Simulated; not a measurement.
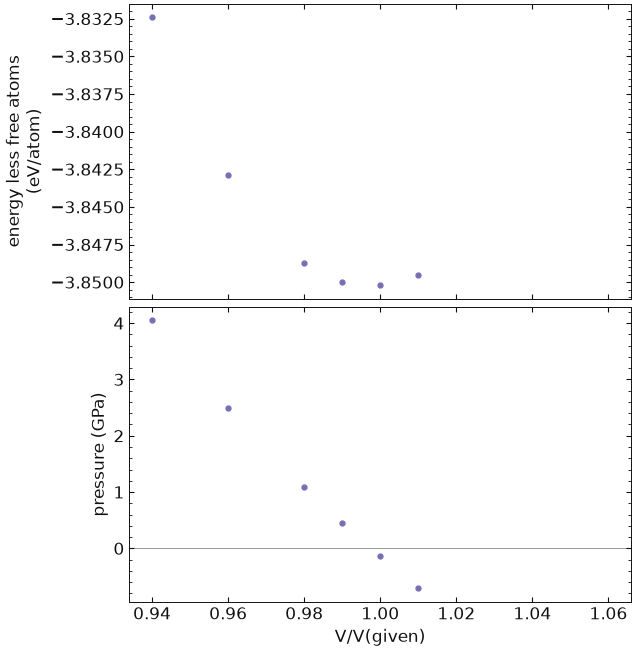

Plotted: energy less free atoms and pressure against V/V(given) for InSe, space group C2/m (No. 12).

Cell as given: a = 6.217 Å, b = 6.217 Å, c = 4.610 Å, α = 109.11°, β = 109.11°, γ = 38.60°; 4 atoms.

Calculation: periodic Kohn-Sham DFT of a crystal at fixed atoms, scaled to the stated factor times the given cell; pressure positive in compression, energy less spherical unpolarised free atoms. Level: PBEsol.

```csv
setting,value
method,all-electron LAPW
relativity,scalar
k mesh,7×7×6
occupations,Fermi–Dirac
smearing width,0.02 eV
basis error target,0.5 (meV/atom)
nucleus,Gaussian
```

V(given) is 26.07 Å³/atom.

The points at V/V(given) 1.02, 1.04 and 1.06 are left out of the plot. What values does the calculation give there?

```
V/V(given)  energy less free atoms (eV/atom)  pressure (GPa)
      1.02                           -3.8479          -1.247
      1.04                           -3.8422          -2.227
      1.06                           -3.8335          -3.099
```

Note: shape and atomic fractions are frozen while scaling, which makes layered, chain and framework solids too stiff.

Run times: 9 timed runs behind this (inputs of 4 atoms) needed 2.5 to 3.3 min of wall time each (median 2.5 min), on one thread of Arm Neoverse V2. Launch command: `dft run input.yaml --threads 1 --pin off --max-ram 6144MiB --backend cpu --events-out ev --progress --plain --runs-dir out`. The hosts were shared, and the program was a development build.
